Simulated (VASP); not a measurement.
**Os: geometry relaxation (part 1 of 2)**

- system: Os (Fm-3m, 1 atom in the cell)
- method: Kohn-Sham DFT of a periodic cell, r2SCAN with D3(BJ), VASP PAW PBE potentials, recommended, no spin polarisation (VASP 6.6.1)

The structure derives from an entry of the Crystallography Open Database.

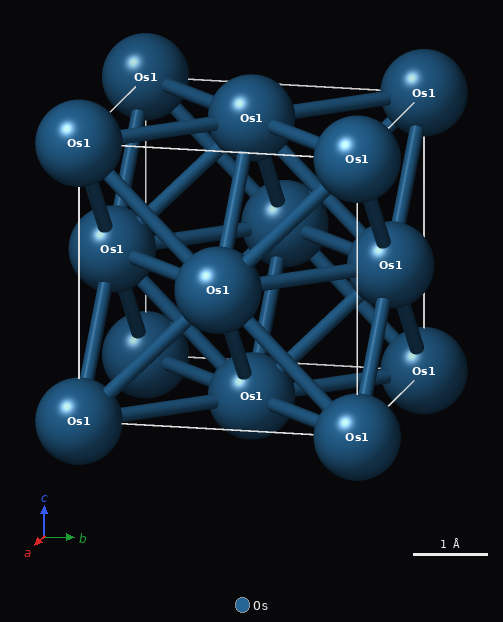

Fig. 1: The structure as given in the input (ball-and-stick view of the cell 4 times as large as that of the calculation, set on its symmetry axes, seen slightly off an axis; atoms are numbered from 1 in the order of the input). Near neighbours in the crystal (not all of them lie inside the picture): Os has 12 Os at 2.75 Å.

### Summary

| quantity | value |
| --- | --- |
| outcome | converged |
| space group (tolerance 0.01 Å) | Fm-3m (225) |
| electrons treated | 8 |
| free energy | −53.1786 eV |
| dispersion energy | −0.3071 eV |
| Fermi energy | 9.226 eV |
| gap on the k-point mesh | none (metallic) |
| pressure | 0.00 GPa |
| final volume | 13.98 Å³ |
| largest force (length of the vector) at the end | under 0.001 eV/Å |
| final cell | a = 2.704 Å, b = 2.704 Å, c = 2.704 Å, α = 60.00°, β = 60.00°, γ = 60.00° |
| hardware | 1 thread of Intel Xeon (Sapphire Rapids), 288 GiB of memory available, shared host |

### Remarks

Spin–orbit coupling is left out, which matters for Os. The volume changed by more than 5 % on the plane waves of the start, so the result carries a basis error; a second relaxation from the end is advised.

### INCAR
```
SYSTEM = Os
ALGO = Normal
EDIFF = 1E-7
EDIFFG = -0.005
ENCUT = 600
IBRION = 2
ISIF = 3
ISMEAR = 1
IVDW = 12
LASPH = .True.
LCHARG = .False.
LMIXTAU = .True.
LREAL = .False.
LWAVE = .False.
METAGGA = R2SCAN
NELM = 100
NSW = 40
PREC = Accurate
SIGMA = 0.1
VDW_A1 = 0.49484001
VDW_A2 = 5.73083694
VDW_S6 = 1.0
VDW_S8 = 0.78981345
```

### KPOINTS
```
k-points
0
Gamma
  12 12 12
  0 0 0
```

### POSCAR
```
Os
1.0
    0.0000000000      1.9450000000      1.9450000000
    1.9450000000      0.0000000000      1.9450000000
    1.9450000000      1.9450000000      0.0000000000
Os
1
Direct
    0.0000000000      0.0000000000      0.0000000000
```

Launch command:
```bash
cat potpaw_PBE.64/Os/POTCAR > POTCAR
mpirun -np 1 vasp_std > vasp.out
```

### OSZICAR
```
N       E                     dE             d eps       ncg     rms          rms(c)
DAV:   1    -0.538838223434E+01   -0.53884E+01   -0.48322E+03  1168   0.109E+03
DAV:   2    -0.532519290657E+02   -0.47864E+02   -0.46401E+02  1200   0.234E+02
DAV:   3    -0.542758803151E+02   -0.10240E+01   -0.10178E+01  1528   0.343E+01
DAV:   4    -0.542784583266E+02   -0.25780E-02   -0.25779E-02  1624   0.180E+00
DAV:   5    -0.542784599061E+02   -0.15795E-05   -0.15801E-05  1544   0.245E-02    0.140E+01
DAV:   6    -0.524516143957E+02    0.18268E+01   -0.11240E+00  1384   0.858E+00    0.587E+00
DAV:   7    -0.526818917520E+02   -0.23028E+00   -0.21456E-01  1336   0.632E+00    0.118E+00
DAV:   8    -0.528101625192E+02   -0.12827E+00   -0.51074E-02  1216   0.272E+00    0.622E-01
DAV:   9    -0.528355336392E+02   -0.25371E-01   -0.14920E-02  1336   0.115E+00    0.146E-01
DAV:  10    -0.528358512049E+02   -0.31757E-03   -0.48248E-03  1320   0.620E-01    0.274E-01
DAV:  11    -0.528385919516E+02   -0.27407E-02   -0.35893E-03  1288   0.554E-01    0.150E-02
DAV:  12    -0.528386346714E+02   -0.42720E-04   -0.60253E-05  1288   0.909E-02    0.133E-02
DAV:  13    -0.528387254461E+02   -0.90775E-04   -0.27432E-05  1424   0.491E-02    0.841E-03
DAV:  14    -0.528387450095E+02   -0.19563E-04   -0.40893E-06  1256   0.253E-02    0.664E-03
DAV:  15    -0.528387460154E+02   -0.10059E-05   -0.22694E-06  1368   0.131E-02    0.324E-03
DAV:  16    -0.528387459848E+02    0.30554E-07   -0.17957E-07  1288   0.438E-03
   1 F= -.53130295E+02 E0= -.53130161E+02  d E =-.531303E+02
       N       E                     dE             d eps       ncg     rms          rms(c)
DAV:   1    -0.529362079998E+02   -0.97462E-01   -0.58764E+01  1304   0.863E+01    0.255E+01
DAV:   2    -0.517388368887E+02    0.11974E+01   -0.14546E+00  1336   0.124E+01    0.978E+00
DAV:   3    -0.515428170769E+02    0.19602E+00   -0.53420E-01  1504   0.841E+00    0.546E-01
DAV:   4    -0.514034862459E+02    0.13933E+00   -0.23530E-01  1328   0.410E+00    0.183E+00
DAV:   5    -0.515913444696E+02   -0.18786E+00   -0.96098E-02  1176   0.251E+00    0.301E-01
DAV:   6    -0.515889553318E+02    0.23891E-02   -0.19365E-03  1496   0.549E-01    0.168E-01
DAV:   7    -0.515928055076E+02   -0.38502E-02   -0.30955E-04  1216   0.155E-01    0.198E-01
DAV:   8    -0.515943240819E+02   -0.15186E-02   -0.63645E-04  1504   0.281E-01    0.547E-02
DAV:   9    -0.515943823779E+02   -0.58296E-04   -0.27024E-05  1152   0.511E-02    0.289E-02
DAV:  10    -0.515943868234E+02   -0.44455E-05   -0.62891E-07  1256   0.101E-02    0.238E-02
DAV:  11    -0.515943879315E+02   -0.11080E-05   -0.83906E-07  1280   0.841E-03    0.473E-03
DAV:  12    -0.515943884458E+02   -0.51432E-06   -0.46460E-08   576   0.276E-03    0.153E-03
DAV:  13    -0.515943884323E+02    0.13528E-07   -0.18480E-08   576   0.142E-03
   2 F= -.51979802E+02 E0= -.51979783E+02  d E =0.115049E+01
       N       E                     dE             d eps       ncg     rms          rms(c)
DAV:   1    -0.536681317799E+02   -0.20737E+01   -0.37370E+01  1296   0.553E+01    0.182E+01
DAV:   2    -0.530115708171E+02    0.65656E+00   -0.20151E+00  1336   0.130E+01    0.852E+00
DAV:   3    -0.526564320819E+02    0.35514E+00   -0.28266E-01  1216   0.595E+00    0.212E+00
DAV:   4    -0.528241834523E+02   -0.16775E+00   -0.35245E-01  1296   0.460E+00    0.134E+00
DAV:   5    -0.528720504784E+02   -0.47867E-01   -0.31245E-02  1160   0.207E+00    0.182E-01
DAV:   6    -0.528724632040E+02   -0.41273E-03   -0.59941E-04  1360   0.276E-01    0.151E-01
DAV:   7    -0.528725133765E+02   -0.50172E-04   -0.10046E-03  1560   0.315E-01    0.310E-02
DAV:   8    -0.528725138698E+02   -0.49336E-06   -0.16647E-04  1344   0.953E-02    0.166E-02
DAV:   9    -0.528724593372E+02    0.54533E-04   -0.24717E-05  1440   0.481E-02    0.219E-02
DAV:  10    -0.528726132615E+02   -0.15392E-03   -0.17687E-05  1168   0.515E-02    0.589E-03
DAV:  11    -0.528726253420E+02   -0.12081E-04   -0.40429E-06  1288   0.160E-02    0.535E-03
DAV:  12    -0.528726247234E+02    0.61863E-06   -0.12115E-06  1392   0.110E-02    0.215E-03
DAV:  13    -0.528726253346E+02   -0.61125E-06   -0.76415E-07  1344   0.711E-03    0.629E-04
DAV:  14    -0.528726252735E+02    0.61193E-07   -0.86620E-08   832   0.357E-03
   3 F= -.53178098E+02 E0= -.53177971E+02  d E =-.478029E-01
       N       E                     dE             d eps       ncg     rms          rms(c)
DAV:   1    -0.528722287378E+02    0.39660E-03   -0.10414E-02  1256   0.941E-01    0.261E-01
DAV:   2    -0.528719903396E+02    0.23840E-03   -0.49642E-04  1368   0.210E-01    0.987E-02
DAV:   3    -0.528719525550E+02    0.37785E-04   -0.12219E-04  1376   0.119E-01    0.141E-02
DAV:   4    -0.528719756971E+02   -0.23142E-04   -0.22991E-05  1264   0.383E-02    0.615E-03
DAV:   5    -0.528719754611E+02    0.23601E-06   -0.21588E-06  1360   0.145E-02    0.460E-03
DAV:   6    -0.528719778237E+02   -0.23626E-05   -0.16017E-06  1448   0.126E-02    0.995E-04
DAV:   7    -0.528719773959E+02    0.42778E-06   -0.23345E-07  1136   0.523E-03    0.105E-03
DAV:   8    -0.528719775972E+02   -0.20131E-06   -0.27499E-08   616   0.196E-03    0.888E-05
DAV:   9    -0.528719775900E+02    0.72093E-08   -0.14121E-09   584   0.536E-04
   4 F= -.53178577E+02 E0= -.53178452E+02  d E =-.482819E-01
       N       E                     dE             d eps       ncg     rms          rms(c)
DAV:   1    -0.528715882327E+02    0.38936E-03   -0.18930E-03  1256   0.401E-01    0.112E-01
DAV:   2    -0.528715464863E+02    0.41746E-04   -0.90159E-05  1360   0.891E-02    0.424E-02
DAV:   3    -0.528715402760E+02    0.62102E-05   -0.22320E-05  1392   0.510E-02    0.610E-03
DAV:   4    -0.528715450561E+02   -0.47801E-05   -0.41481E-06  1264   0.162E-02    0.256E-03
DAV:   5    -0.528715447902E+02    0.26593E-06   -0.37702E-07  1296   0.605E-03    0.198E-03
DAV:   6    -0.528715454182E+02   -0.62805E-06   -0.28706E-07  1128   0.539E-03    0.517E-04
DAV:   7    -0.528715452075E+02    0.21073E-06   -0.40736E-08   584   0.237E-03    0.527E-04
DAV:   8    -0.528715452378E+02   -0.30333E-07   -0.51458E-09   576   0.104E-03
   5 F= -.53178627E+02 E0= -.53178503E+02  d E =-.483321E-01
```

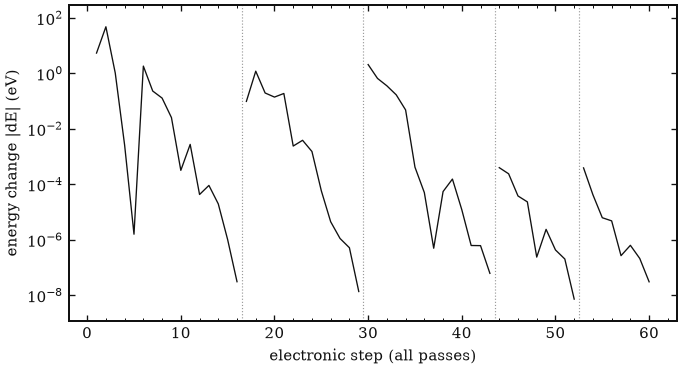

Fig. 2: Convergence of the self-consistent field: energy change |dE| against the electronic step. Each stretch between dotted lines is the SCF of one geometry step of a relaxation. The 5 ionic steps take 8 to 16 electronic steps each. The density is held fixed in the first few steps, and dE rises again when its update begins.

### Parts of OUTCAR
```
SYSTEM = Os
   EDIFF = 1E-7
   EDIFFG = -0.005
   ENCUT = 600
   IBRION = 2
   ISIF = 3
   ISMEAR = 1
   IVDW = 12
   LASPH = .True.
   LREAL = .False.
   METAGGA = R2SCAN
   NELM = 100
   NSW = 40
   PREC = Accurate
   VDW_A1 = 0.49484001
   VDW_A2 = 5.73083694
   VDW_S6 = 1.0
   VDW_S8 = 0.78981345
     VDW_S6 = 1
     VDW_S8 = 0.79
     VDW_A1 = 0.495
     VDW_A2 = 5.731
 IVDW          = 12
 VDW_S6        =  1.00000000  s6, scaling of the dipole-dipole dispersion
 VDW_S8        =  0.78981345  s8, scaling of the dipole-quadrupole dispersion
 VDW_A1        =  0.49484001  a1, scaling of the critical radii
 VDW_A2        =  5.73083694  a2, offset of the critical radii
 VDW_RADIUS    = 50.20216178  two-body interaction cutoff (in Angstroms)
 VDW_CNRADIUS  = 21.16708996  CN, coordination number cutoff (in Angstroms)

 ion  position               nearest neighbor table
   1  0.000  0.000  0.000-

  LATTYP: Found a face centered cubic cell.
 ALAT       =     3.8900000000

  Lattice vectors:

 A1 = (   0.0000000000,   1.9450000000,   1.9450000000)
 A2 = (   1.9450000000,   0.0000000000,   1.9450000000)
 A3 = (   1.9450000000,   1.9450000000,   0.0000000000)

Analysis of symmetry for initial positions (statically):
=====================================================================
 Subroutine PRICEL returns:
 Original cell was already a primitive cell.

 Routine SETGRP: Setting up the symmetry group for a
 face centered cubic supercell.

 Subroutine GETGRP returns: Found 48 space group operations
 (whereof 48 operations were pure point group operations)
 out of a pool of 48 trial point group operations.

The static configuration has the point symmetry O_h .

Analysis of symmetry for dynamics (positions and initial velocities):
=====================================================================
 Subroutine PRICEL returns:
 Original cell was already a primitive cell.

 Routine SETGRP: Setting up the symmetry group for a
 face centered cubic supercell.

 Subroutine GETGRP returns: Found 48 space group operations
 (whereof 48 operations were pure point group operations)
 out of a pool of 48 trial point group operations.

The dynamic configuration has the point symmetry O_h .

 Subroutine INISYM returns: Found 48 space group operations
 (whereof 48 operations are pure point group operations),
 and found     1 'primitive' translations

----------------------------------------------------------------------------------------

                                     Primitive cell

  volume of cell :      14.7160

  direct lattice vectors                    reciprocal lattice vectors
     0.000000000  1.945000000  1.945000000    -0.257069409  0.257069409  0.257069409
     1.945000000  0.000000000  1.945000000     0.257069409 -0.257069409  0.257069409
     1.945000000  1.945000000  0.000000000     0.257069409  0.257069409 -0.257069409

  length of vectors
     2.750645379  2.750645379  2.750645379     0.445257277  0.445257277  0.445257277

  position of ions in fractional coordinates (direct lattice)
     0.000000000  0.000000000  0.000000000

  ion indices of the primitive-cell ions
   primitive index   ion index
                 1           1

----------------------------------------------------------------------------------------

 KPOINTS: k-points

Automatic generation of k-mesh.
 Grid dimensions read from file:
 generate k-points for:   12   12   12

 Generating k-lattice:

  Cartesian coordinates                     Fractional coordinates (reciprocal lattice)
    -0.021422451  0.021422451  0.021422451     0.083333333  0.000000000  0.000000000
     0.021422451 -0.021422451  0.021422451     0.000000000  0.083333333  0.000000000
     0.021422451  0.021422451 -0.021422451     0.000000000  0.000000000  0.083333333

  Length of vectors
     0.037104773  0.037104773  0.037104773

  Shift w.r.t. Gamma in fractional coordinates (k-lattice)
     0.000000000  0.000000000  0.000000000

 Subroutine IBZKPT returns following result:
 ===========================================

 Found     72 irreducible k-points:

 Following reciprocal coordinates:
            Coordinates               Weight
  0.000000  0.000000  0.000000      1.000000
  0.083333  0.000000  0.000000      8.000000
  0.166667  0.000000  0.000000      8.000000
  0.250000  0.000000  0.000000      8.000000
  0.333333  0.000000  0.000000      8.000000
  0.416667  0.000000  0.000000      8.000000
  0.500000  0.000000  0.000000      4.000000
  0.083333  0.083333  0.000000      6.000000
  0.166667  0.083333  0.000000     24.000000
  0.250000  0.083333  0.000000     24.000000
  0.333333  0.083333  0.000000     24.000000
  0.416667  0.083333  0.000000     24.000000
  0.500000  0.083333  0.000000     24.000000
 -0.416667  0.083333  0.000000     24.000000
 -0.333333  0.083333  0.000000     24.000000
 -0.250000  0.083333  0.000000     24.000000
 -0.166667  0.083333  0.000000     24.000000
 -0.083333  0.083333  0.000000     12.000000
  0.166667  0.166667  0.000000      6.000000
  0.250000  0.166667  0.000000     24.000000
  0.333333  0.166667  0.000000     24.000000
  0.416667  0.166667  0.000000     24.000000
  0.500000  0.166667  0.000000     24.000000
 -0.416667  0.166667  0.000000     24.000000
 [... further k-points ...]
   k-points           NKPTS =     72   k-points in BZ     NKDIM =     72   number of bands    NBANDS=      8
   number of dos      NEDOS =    301   number of ions     NIONS =      1
   total plane-waves  NPLWV =  13824
   dimension x,y,z NGX =    24 NGY =   24 NGZ =   24
   dimension x,y,z NGXF=    48 NGYF=   48 NGZF=   48
   ions per type =               1
   NGX,Y,Z   is equivalent  to a cutoff of  14.51, 14.51, 14.51 a.u.
   NGXF,Y,Z  is equivalent  to a cutoff of  29.01, 29.01, 29.01 a.u.
 SYSTEM =  Os
   PREC   = accura    normal or accurate (medium, high low for compatibility)
   ISTART =      0    job   : 0-new  1-cont  2-samecut
   ICHARG =      2    charge: 1-file 2-atom 10-const
   ISPIN  =      1    spin polarized calculation?
   LNONCOLLINEAR =      F non collinear calculations
   LSORBIT =      F    spin-orbit coupling
   LASPH  =      T    aspherical Exc in radial PAW
   ENCUT  =  600.0 eV  44.10 Ry    6.64 a.u.   5.49  5.49  5.49*2*pi/ulx,y,z
   NELM   =    100;   NELMIN=  2; NELMDL= -5     # of ELM steps
   EDIFF  = 0.1E-06   stopping-criterion for ELM
   LREAL  =      F    real-space projection
   EDIFFG = -.5E-02   stopping-criterion for IOM
   NSW    =     40    number of steps for IOM
   IBRION =      2    ionic relax: 0-MD 1-quasi-New 2-CG
   NFREE  =      1    steps in history (QN), initial steepest desc. (CG)
   ISIF   =      3    stress and relaxation
   ISYM   =      2    0-nonsym 1-usesym 2-fastsym
   POTIM  = 0.5000    time-step for ionic-motion
   TEBEG  =    0.0;   TEEND  =   0.0 temperature during run
   PSTRESS=    0.0 pullay stress
   NELECT =       8.0000    total number of electrons
   NUPDOWN=      -1.0000    fix difference up-down
   EMIN   =  10.00;   EMAX   =-10.00  energy-range for DOS
   EFERMI =   0.00;   METHOD = LEGACY
   ISMEAR =     1;   SIGMA  =   0.10  broadening in eV -4-tet -1-fermi 0-gaus
   EFERMI_NEDOS =   21; number of points for ismear=-14 and -15
   IALGO  =     38    algorithm
   IMIX   =      4    mixing-type and parameters
     AMIX     =   0.40;   BMIX     =  1.00
     AMIX_MAG =   1.60;   BMIX_MAG =  1.00
  volume/ion in A,a.u.               =      14.72        99.31
  Fermi-wavevector in a.u.,A,eV,Ry     =   1.336109  2.524880 24.288947  1.785187
  Thomas-Fermi vector in A             =   2.464761
   LORBIT       =      0    0 simple, 1 ext, 2 COOP (PROOUT), +10 PAW based schemes
   METAGGA = R2SCAN    functional components
   LHFCALC =     F    Hartree Fock is set to
   AEXX    =    0.0000 exact exchange contribution
   IVDW    =    12    specifies the selected vdW correction
   LEPSILON=     F    determine dielectric tensor
   LRPA    =     F    only Hartree local field effects (RPA)
 conjugate gradient relaxation of ions
 non-spin polarized calculation
 Methfessel and Paxton  Order N= 1 SIGMA  =   0.10
  energy-cutoff  :      600.00
  volume of cell :       14.72
 maximum number of plane-waves:       531
 NGX is ok and might be reduce to    24
   NGX = 11   NGY = 11   NGZ = 11

--------------------------------------- Ionic step        1  -------------------------------------------

 number of electron       8.0000000 magnetization
```
